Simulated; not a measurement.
# Geometry relaxation of TiGa₁₅P₁₆ (charge +1) (part 3 of 3)

TiGa₁₅P₁₆ (defect cell, 32 atoms in the cell, total charge +1); DFT r2SCAN, scalar-relativistic, plane waves, PAW, spin-polarised; cutoff 500 eV, 2×2×2 k-mesh, Gaussian smearing of 0.01 eV, collinear spins. The structure derives from a Materials Project entry. It belongs to a series of runs on one base structure; here: Ti on a Ga site (a), charge +1, atoms relaxed at the host's cell, started again with a moment of 2 μB.

### Output, continued
```
--- Relaxed structure (2 steps of the walk, 2 accepted, 0 SCFs on fresh bases) ---
  F+E_penalty+E_count = -71529.06145484 eV   max|allowed force component| = 8.108e-3 eV/Å
  atoms:
    - { symbol: Ti, position: [0.24946971000000007, 0.7505293023, -0.00014823649999995414] }
    - { symbol: Ga, position: [-0.00043775820000002685, 0.7504655344000001, 0.2535739064] }
    - { symbol: Ga, position: [0.7494375855, 0.7505001633000001, 0.49982262090000007] }
    - { symbol: Ga, position: [0.5032345892000001, 0.5005910541000002, -0.00019065769999999991] }
    - { symbol: Ga, position: [0.5032241155000001, 0.7504681652, 0.7499614276] }
    - { symbol: Ga, position: [0.24946839099999998, 0.5005630314, 0.2535868834] }
    - { symbol: Ga, position: [-0.004343362700000021, 0.4966854736, 0.49612196540000003] }
    - { symbol: Ga, position: [0.749453836, 0.250518328, -0.0001833474000000057] }
    - { symbol: Ga, position: [0.7457569487, 0.4967157309, 0.7460079280999999] }
    - { symbol: Ga, position: [0.49933201520000003, 0.2541193171, 0.2496428932] }
    - { symbol: Ga, position: [0.2494379397, 0.25044080560000004, 0.4997666084] }
    - { symbol: Ga, position: [-0.0004797235999999998, 0.0042376136000000005, -0.00023332379999999953] }
    - { symbol: Ga, position: [-0.004288306200000036, 0.2468769127, 0.7460223787] }
    - { symbol: Ga, position: [0.7531364218999999, 0.0003750167000000082, 0.249699118] }
    - { symbol: Ga, position: [0.4993885389, 0.0003734243000000348, 0.5035301056000001] }
    - { symbol: Ga, position: [0.24941412340000005, 0.004236672100000033, 0.7498794210000002] }
    - { symbol: P, position: [0.5030486538, 0.0040310559999999634, 0.25339726369999993] }
    - { symbol: P, position: [0.2494595245, 1.0010102133, 0.4998008702000001] }
    - { symbol: P, position: [0.9988962918, 0.9999998410999998, 0.7492478772] }
    - { symbol: P, position: [0.7494721922000002, 0.7504706139000001, 0.2503522384] }
    - { symbol: P, position: [0.7494581015000001, 1.001054384, 0.9998090116000001] }
    - { symbol: P, position: [0.49998357600000004, 0.7504536706000001, 0.4998582876] }
    - { symbol: P, position: [0.24941534079999997, 0.7504685507, 0.7462665631999998] }
    - { symbol: P, position: [-0.0010742467000000172, 0.4999256326, 0.24927626649999998] }
    - { symbol: P, position: [0.9958651939000001, 0.7504781805, 0.9997681791] }
    - { symbol: P, position: [0.7494093481999999, 0.5009909131999999, 0.49975613509999994] }
    - { symbol: P, position: [0.4988800471, 0.4998948787000001, 0.7492456771] }
    - { symbol: P, position: [0.249436567, 0.25044806929999996, 0.2503139654] }
    - { symbol: P, position: [0.24949283990000007, 0.4969873429000001, -0.00016170319999998795] }
    - { symbol: P, position: [1.0000053881, 0.2504652865, 0.4997706205] }
    - { symbol: P, position: [0.7494726343, 0.2505063619999999, 0.7503574733] }
    - { symbol: P, position: [0.4999700360000001, 0.25047024130000006, -0.00023990149999997268] }
--- Löwdin populations: 32 sites ---
  site symbol       q [e]    m [muB]
     0     Ti     11.0160     0.0000
     1     Ga     12.9092     0.0000
     2     Ga     12.9040     0.0000
     3     Ga     12.9092     0.0000
     4     Ga     12.9092     0.0000
     5     Ga     12.9092     0.0000
     6     Ga     12.9092     0.0000
     7     Ga     12.9040     0.0000
     8     Ga     12.9092     0.0000
     9     Ga     12.9093     0.0000
    10     Ga     12.9040     0.0000
    11     Ga     12.9093     0.0000
    12     Ga     12.9092     0.0000
    13     Ga     12.9093     0.0000
    14     Ga     12.9092     0.0000
    15     Ga     12.9092     0.0000
    16      P      5.1578    -0.0000
    17      P      4.9876    -0.0000
    18      P      4.9876    -0.0000
    19      P      4.9876    -0.0000
    20      P      4.9876    -0.0000
    21      P      4.9876    -0.0000
    22      P      5.1577    -0.0000
    23      P      4.9876    -0.0000
    24      P      5.1578    -0.0000
    25      P      4.9876    -0.0000
    26      P      4.9876    -0.0000
    27      P      4.9876    -0.0000
    28      P      5.1577    -0.0000
    29      P      4.9876    -0.0000
    30      P      4.9876    -0.0000
    31      P      4.9876    -0.0000
  spilling = 0.003074 (of n_electrons = 286.000000)
```

### File populations.tsv
```
# site	symbol	l	j	q_up	q_dn
# orbitals = lowdin
# n_electrons = 286.000000
# spilling = 0.003074
0	Ti	0_3S	-	0.958477	0.958477
0	Ti	0_4S	-	0.294208	0.294208
0	Ti	1_3P	-	2.991417	2.991417
0	Ti	2_3D	-	1.263889	1.263877
1	Ga	0_4S	-	0.526128	0.526127
1	Ga	1_4P	-	0.936341	0.936341
1	Ga	2_3D	-	4.992152	4.992152
2	Ga	0_4S	-	0.524060	0.524060
2	Ga	1_4P	-	0.935852	0.935852
2	Ga	2_3D	-	4.992078	4.992078
3	Ga	0_4S	-	0.526098	0.526098
3	Ga	1_4P	-	0.936372	0.936371
3	Ga	2_3D	-	4.992149	4.992149
4	Ga	0_4S	-	0.526122	0.526122
4	Ga	1_4P	-	0.936341	0.936340
4	Ga	2_3D	-	4.992152	4.992152
5	Ga	0_4S	-	0.526116	0.526116
5	Ga	1_4P	-	0.936339	0.936338
5	Ga	2_3D	-	4.992151	4.992151
6	Ga	0_4S	-	0.526113	0.526113
6	Ga	1_4P	-	0.936342	0.936341
6	Ga	2_3D	-	4.992151	4.992151
7	Ga	0_4S	-	0.524033	0.524033
7	Ga	1_4P	-	0.935891	0.935891
7	Ga	2_3D	-	4.992075	4.992075
8	Ga	0_4S	-	0.526109	0.526109
8	Ga	1_4P	-	0.936360	0.936360
8	Ga	2_3D	-	4.992151	4.992151
9	Ga	0_4S	-	0.526124	0.526124
9	Ga	1_4P	-	0.936351	0.936350
9	Ga	2_3D	-	4.992152	4.992152
10	Ga	0_4S	-	0.524024	0.524024
10	Ga	1_4P	-	0.935901	0.935901
10	Ga	2_3D	-	4.992073	4.992073
11	Ga	0_4S	-	0.526105	0.526105
11	Ga	1_4P	-	0.936377	0.936376
11	Ga	2_3D	-	4.992150	4.992150
12	Ga	0_4S	-	0.526111	0.526111
12	Ga	1_4P	-	0.936354	0.936353
12	Ga	2_3D	-	4.992150	4.992150
13	Ga	0_4S	-	0.526104	0.526103
13	Ga	1_4P	-	0.936373	0.936373
13	Ga	2_3D	-	4.992150	4.992150
14	Ga	0_4S	-	0.526129	0.526129
14	Ga	1_4P	-	0.936328	0.936327
14	Ga	2_3D	-	4.992152	4.992152
15	Ga	0_4S	-	0.526118	0.526117
15	Ga	1_4P	-	0.936343	0.936343
15	Ga	2_3D	-	4.992151	4.992151
16	P	0_3S	-	0.687491	0.687492
16	P	1_3P	-	1.891392	1.891396
17	P	0_3S	-	0.653135	0.653135
17	P	1_3P	-	1.840662	1.840662
18	P	0_3S	-	0.653142	0.653142
18	P	1_3P	-	1.840660	1.840660
19	P	0_3S	-	0.653151	0.653151
19	P	1_3P	-	1.840652	1.840652
20	P	0_3S	-	0.653137	0.653137
20	P	1_3P	-	1.840662	1.840663
21	P	0_3S	-	0.653133	0.653133
21	P	1_3P	-	1.840659	1.840659
22	P	0_3S	-	0.687503	0.687504
22	P	1_3P	-	1.891366	1.891370
23	P	0_3S	-	0.653130	0.653130
23	P	1_3P	-	1.840666	1.840666
24	P	0_3S	-	0.687473	0.687473
24	P	1_3P	-	1.891402	1.891406
25	P	0_3S	-	0.653157	0.653157
25	P	1_3P	-	1.840647	1.840647
26	P	0_3S	-	0.653123	0.653123
26	P	1_3P	-	1.840668	1.840668
27	P	0_3S	-	0.653135	0.653135
27	P	1_3P	-	1.840664	1.840664
28	P	0_3S	-	0.687486	0.687487
28	P	1_3P	-	1.891373	1.891377
29	P	0_3S	-	0.653105	0.653105
29	P	1_3P	-	1.840673	1.840673
30	P	0_3S	-	0.653145	0.653145
30	P	1_3P	-	1.840656	1.840656
31	P	0_3S	-	0.653118	0.653118
31	P	1_3P	-	1.840670	1.840670
```

### Trajectory as extended XYZ (Å, eV, eV/Å), 2 frames, from step=1 to step=2
```
32
Lattice="-5.4516 5.4516 -5.4516 5.4516 -5.4516 -5.4516 -5.4516 -5.4516 5.4516" Properties=species:S:1:pos:R:3:forces:R:3 step=1 energy=-71529.06145
Ti    2.7324   -2.7308   -5.4524    0.0009   0.0005   0.0006
Ga    2.7113   -5.4760   -2.7065    0.0039   0.0073  -0.0072
Ga   -2.7191   -2.7306   -5.4523   -0.0006   0.0018  -0.0003
Ga   -0.0134    0.0155   -5.4735    0.0065  -0.0068   0.0038
Ga   -2.7406   -5.4364   -2.7462    0.0047  -0.0072   0.0070
Ga   -0.0136   -2.7513   -2.7064    0.0074   0.0033  -0.0068
Ga    0.0267   -5.4361    0.0206   -0.0067  -0.0073  -0.0039
Ga   -2.7190    2.7210   -5.4525   -0.0002   0.0017   0.0000
Ga   -5.4246   -2.7093   -2.7065   -0.0069  -0.0022  -0.0060
Ga   -2.6978   -0.0242   -2.7466   -0.0048   0.0061   0.0081
Ga   -2.7191   -2.7300   -0.0006   -0.0005  -0.0001  -0.0009
Ga    0.0270   -0.0244   -0.0218   -0.0064   0.0062   0.0024
Ga   -2.6978   -5.4363    2.7445   -0.0042  -0.0078  -0.0059
Ga   -5.4650    2.7425   -2.7466    0.0063  -0.0024   0.0071
Ga   -5.4655   -0.0246    0.0205    0.0080   0.0070  -0.0037
Ga   -5.4247   -2.7514    2.7053   -0.0067   0.0037   0.0069
P    -4.1019    1.3390   -1.3830    0.0021  -0.0006   0.0007
P     1.3724   -6.8219   -4.0924   -0.0036   0.0005   0.0034
P    -4.0786   -4.0906   -6.8126   -0.0020  -0.0018  -0.0016
P    -1.3594   -1.3703   -6.8123    0.0006   0.0020  -0.0033
P    -4.0790   -6.8222   -4.0926   -0.0034   0.0035   0.0012
P    -1.3596   -4.0905   -4.0919    0.0013  -0.0029   0.0017
P    -1.3368   -6.7999   -1.3826   -0.0011  -0.0002  -0.0002
P     1.3723   -4.0902   -1.3606   -0.0023  -0.0039  -0.0008
P    -6.7881   -4.1126   -4.0700   -0.0026   0.0006  -0.0004
P    -4.0788   -1.3702   -4.0922   -0.0004   0.0019   0.0020
P    -4.0791   -4.0901   -1.3603   -0.0029  -0.0005  -0.0045
P    -1.3591   -1.3701   -1.3606    0.0029   0.0002  -0.0037
P     1.3501   -1.3484   -4.0704    0.0012  -0.0002   0.0006
P    -6.8108    1.3617   -4.0925    0.0035  -0.0014   0.0036
P    -6.8108   -1.3705   -1.3608    0.0034   0.0029   0.0000
P    -1.3589    1.3615   -4.0924    0.0026  -0.0037   0.0002
32
Lattice="-5.4516 5.4516 -5.4516 5.4516 -5.4516 -5.4516 -5.4516 -5.4516 5.4516" Properties=species:S:1:pos:R:3:forces:R:3 step=2 energy=-71529.06146
Ti    2.7324   -2.7308   -5.4524    0.0009   0.0005   0.0006
Ga    2.7113   -5.4760   -2.7065    0.0039   0.0073  -0.0072
Ga   -2.7191   -2.7306   -5.4523   -0.0006   0.0018  -0.0003
Ga   -0.0134    0.0155   -5.4735    0.0065  -0.0068   0.0038
Ga   -2.7406   -5.4364   -2.7462    0.0048  -0.0073   0.0070
Ga   -0.0136   -2.7513   -2.7064    0.0074   0.0033  -0.0068
Ga    0.0267   -5.4361    0.0206   -0.0067  -0.0073  -0.0040
Ga   -2.7190    2.7210   -5.4525   -0.0002   0.0017   0.0000
Ga   -5.4246   -2.7093   -2.7065   -0.0069  -0.0022  -0.0060
Ga   -2.6978   -0.0242   -2.7466   -0.0049   0.0061   0.0081
Ga   -2.7191   -2.7300   -0.0006   -0.0005  -0.0001  -0.0009
Ga    0.0270   -0.0244   -0.0218   -0.0064   0.0062   0.0025
Ga   -2.6978   -5.4363    2.7445   -0.0042  -0.0078  -0.0059
Ga   -5.4650    2.7425   -2.7466    0.0064  -0.0024   0.0071
Ga   -5.4655   -0.0246    0.0205    0.0080   0.0070  -0.0037
Ga   -5.4247   -2.7514    2.7053   -0.0067   0.0037   0.0069
P    -4.1019    1.3390   -1.3830    0.0019  -0.0008   0.0005
P     1.3724   -6.8219   -4.0924   -0.0036   0.0005   0.0034
P    -4.0786   -4.0906   -6.8126   -0.0020  -0.0018  -0.0016
P    -1.3594   -1.3703   -6.8123    0.0006   0.0020  -0.0033
P    -4.0790   -6.8222   -4.0926   -0.0034   0.0035   0.0012
P    -1.3596   -4.0905   -4.0919    0.0013  -0.0029   0.0017
P    -1.3368   -6.7999   -1.3826   -0.0009   0.0000  -0.0004
P     1.3723   -4.0902   -1.3606   -0.0023  -0.0039  -0.0008
P    -6.7881   -4.1126   -4.0700   -0.0024   0.0004  -0.0002
P    -4.0788   -1.3702   -4.0922   -0.0004   0.0019   0.0020
P    -4.0791   -4.0901   -1.3603   -0.0029  -0.0004  -0.0045
P    -1.3591   -1.3701   -1.3606    0.0029   0.0002  -0.0037
P     1.3501   -1.3484   -4.0704    0.0010   0.0000   0.0008
P    -6.8108    1.3617   -4.0925    0.0035  -0.0014   0.0036
P    -6.8108   -1.3705   -1.3608    0.0034   0.0029   0.0000
P    -1.3589    1.3615   -4.0924    0.0026  -0.0037   0.0002
```

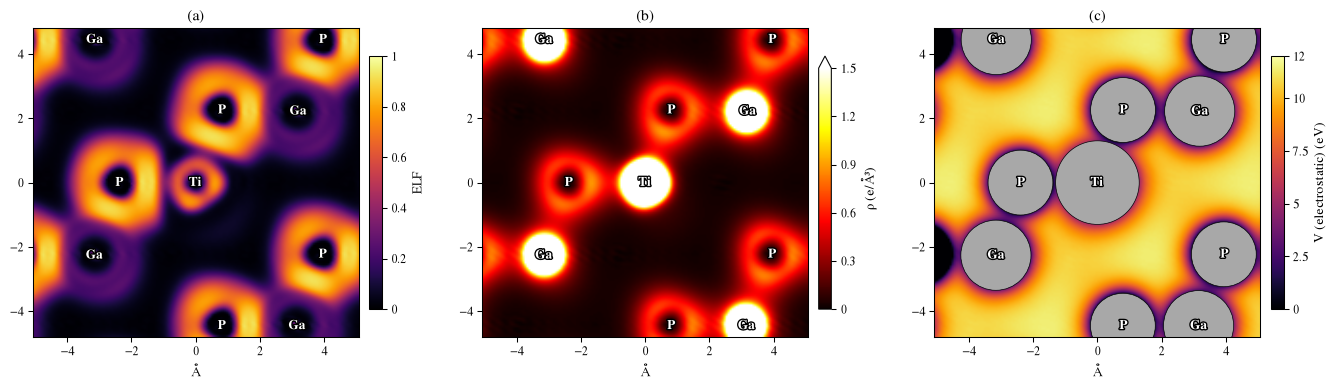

*(a) ELF; (b) valence charge density (pseudo); (c) electrostatic potential (local pseudopotential plus Hartree) felt by an electron on the (101̄) plane of the calculation cell. Grey discs, where drawn, cover atomic cores.*

Atoms in the plane: Ti, Ga and P. Ga–P (2.36 Å): ρ at the midpoint is about 0.56 e/Å³; the ELF is about 0.80 at the midpoint. Ti–P (2.39 Å): the density is about 0.57 e/Å³ at the midpoint; the ELF is about 0.70 at the midpoint. The density dies away to nearly zero in the voids. The strong features right at Ti lie inside the PAW spheres (semicore, d or f shells) and say nothing about bonding. Outside the cores the potential energy rises away from the atoms and is highest about 2.2 Å from the nearest atoms; outside the discs it spans about 11 eV, and its zero is arbitrary. The fields are those of the smooth PAW valence density.

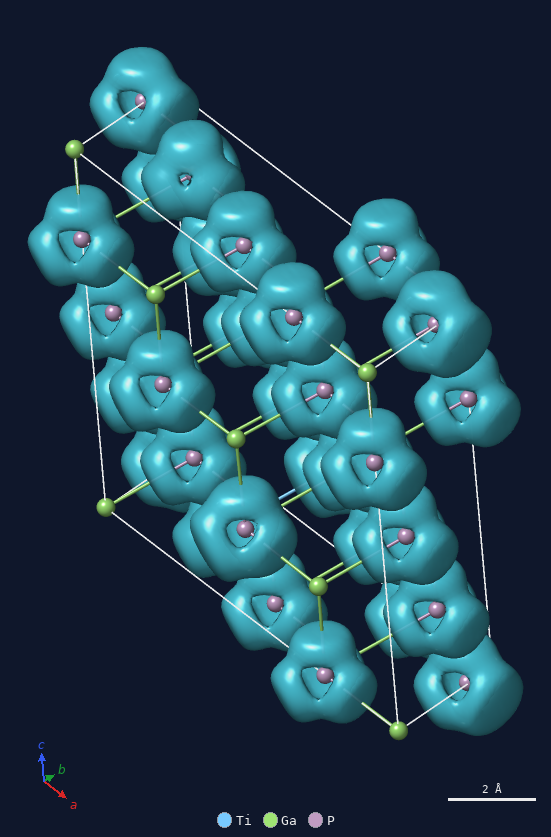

*Isosurface of the ELF at 0.75 (cyan), seen slightly off an axis. Core shells and regions of very low density are left out. Sticks mark near contacts. The outline is the calculation cell.*

Along the contacts the grid gives the following. Ga–P (2.35 Å): the ELF is about 0.80 at the midpoint. Ti–P (2.39 Å): the ELF is about 0.70 at the midpoint.

Cost: the r2SCAN relaxation behind this (32 atoms in its input) took 3.8 min (wall time) on 8 threads of Intel Xeon at 2.5 GHz (Skylake/Cascade Lake), with a peak memory of 5.8 GiB. Command: `dft run input.yaml --threads 8 --pin off --max-ram 20480MiB --backend cpu --events-out ev --progress --plain --runs-dir out`. The machine was shared, so the time is rough. The program was a development build.
